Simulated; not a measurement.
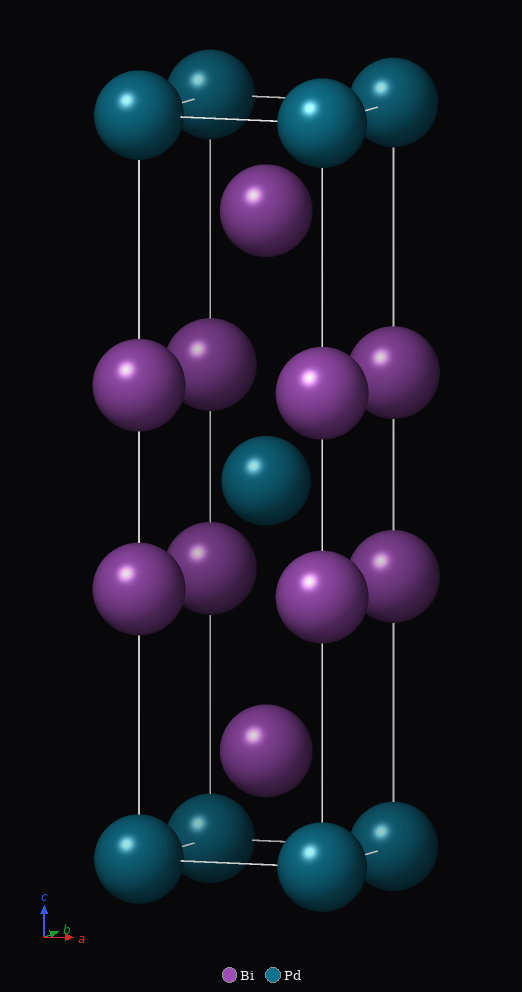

The image is a spheres-only drawing of a crystal, viewed slightly off an axis. The parallelepiped is the conventional unit cell. Cell: a = 3.36 Å, b = 3.36 Å, c = 12.80 Å, α = 90.00°, β = 90.00°, γ = 90.00°.

Its origin is a structure as deposited in the Crystallography Open Database. Earlier steps of the study may have refined or changed the cell and positions. The program was used for an electronic-structure calculation on it.

What can be read from this drawing?

It has the composition Bi2Pd. The symmetry is that of I4/mmm (No. 139), on a body-centred tetragonal lattice. In the cell are 4 Bi, 2 Pd, which makes 2 formula units. Bi bonds to four Bi and four Pd (about 3.4 Å to Bi, 3.0 Å to Pd). The Pd atoms are each bonded to eight Bi in a cubic arrangement at about 3.0 Å.

Level of theory and settings: DFT PBEsol, scalar-relativistic, plane waves, PAW, a plane-wave cutoff of 420 eV, k-points about 0.15 Å⁻¹ apart, Gaussian smearing of 0.1 eV, no spin polarisation.

Is the electronic structure metallic or gapped?

No gap: in this calculation bands cross the Fermi level.

What Bader charges do the atoms carry?

Bi +0.25 e; Pd -0.49 e.

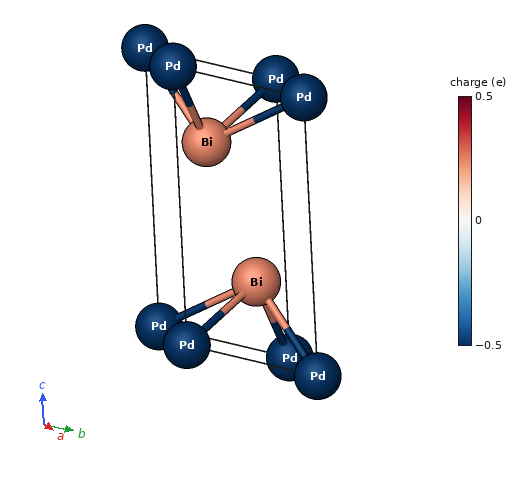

The atoms coloured by those charges. The run's cell of 3 atoms is drawn in a reduced setting, so axes and origin can differ from the first picture.

Can this geometry be taken as optimised?

Yes. All forces vanish to within 0.01 eV/Å. The pressure is 0.0 GPa, close to zero.

Run time: a run of the PBEsol single point behind this (3 atoms in its input) needed 8 min on one thread of Intel Xeon at 2.5 GHz (Skylake/Cascade Lake), with a peak memory of 1.9 GiB. The command was `dft run input.yaml --threads 1 --pin off --max-ram 2560MiB --backend cpu --events-out ev --progress --plain --runs-dir out`. The host was shared, and the program was a development build.
